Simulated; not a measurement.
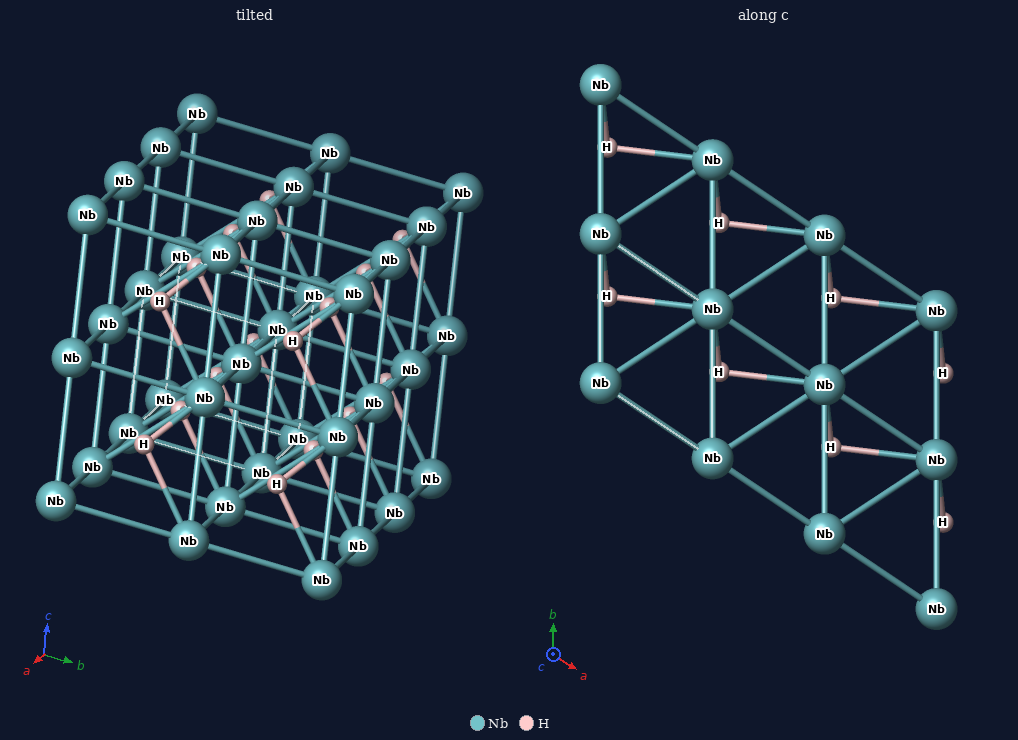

The image is a ball-and-stick drawing of a crystal, viewed slightly off an axis and along the c axis. A 3×2×2 array of cells is drawn; the unit cell has the solid edges. Some atoms of the next cells are drawn as well. Cell: a = 3.014 Å, b = 3.020 Å, c = 3.038 Å, α = 96.16°, β = 115.66°, γ = 116.98°.

- It has the composition NbH.
- Its symmetry is the lowest possible, P1.
- The cell holds 2 atoms (1 Nb, 1 H), Z = 1.

Starting structure: a structure listed in the Materials Project. The cell was then strained or its atoms displaced on purpose. It was run through an electronic-structure code as a DFT input.

At this level of theory the cell isn't at rest (force components up to 2.1 eV/Å), so its distances can differ from those at equilibrium, the more so the softer the solid.

The PBEsol single point behind this (2 atoms in its input) needed 13 s of wall time on one thread (processor not recorded). The program was a development build.
